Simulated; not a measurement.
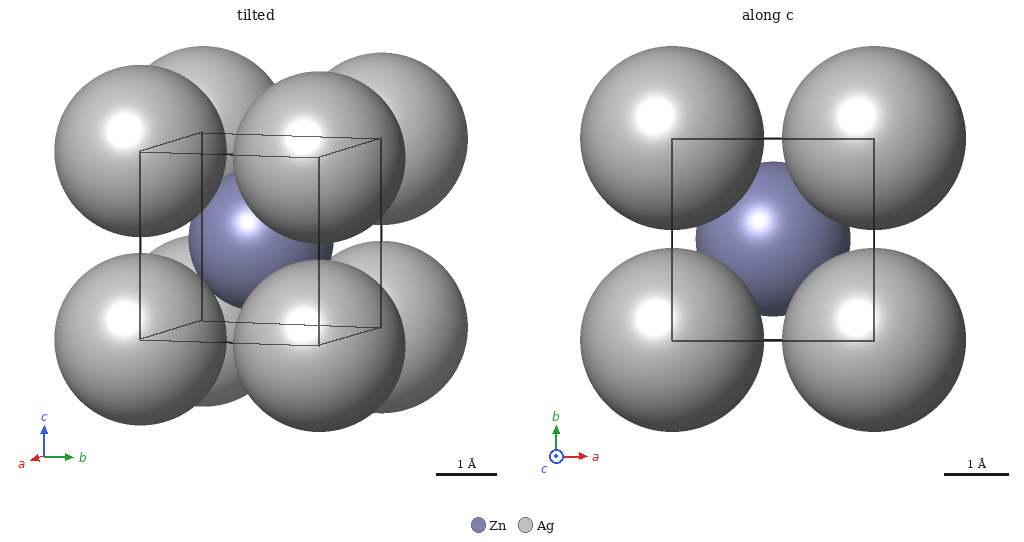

The crystal in a space-filling representation, seen slightly off an axis and along the c axis. One conventional unit cell is outlined, and atoms on its boundary appear in each equivalent place. Cell: a = 3.18 Å, b = 3.18 Å, c = 3.18 Å, α = 90.00°, β = 90.00°, γ = 90.00°.

It goes back to a structure as deposited in the Crystallography Open Database. Earlier steps of the study may have refined or changed the cell and positions. An electronic-structure calculation with the program was run on it.

Question: Describe the arrangement of the atoms.

Answer: Formula: ZnAg. Its lattice is primitive cubic, its space group Pm-3m (No. 221). In terms of structure types, this is caesium chloride (CsCl, B2) type. Atoms per cell: 2 (1 Zn, 1 Ag). Around each Zn lie eight Ag in a cubic arrangement at about 2.8 Å. Each Ag atom is coordinated by eight Zn in a cubic arrangement at about 2.8 Å. Some metal-metal contacts may not be counted.

Setup: DFT PBEsol, scalar-relativistic, plane waves, PAW; a kinetic-energy cutoff of 420 eV, the zone sampled with 14×14×14 points, Gaussian smearing of 0.1 eV, no spin polarisation.

Question: What is the electronic character?

Answer: No gap: in this calculation bands cross the Fermi level.

Question: State the Bader charges by element.

Answer: Zn +0.30 e; Ag -0.30 e.

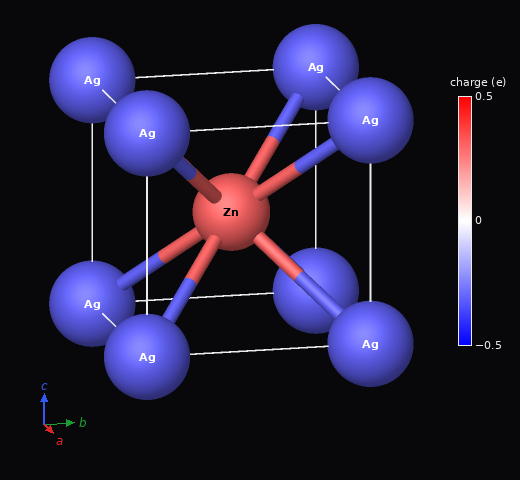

The atoms coloured by those charges. The run's cell of 2 atoms is drawn.

Question: Does the calculation find this structure at rest?

Answer: No. All forces vanish to within 0.01 eV/Å. The pressure is -6.2 GPa, so the cell would contract.

Run time: the PBEsol single point behind this (2 atoms in its input) took 24 s of wall time on one thread (processor not recorded). The program was a development build.
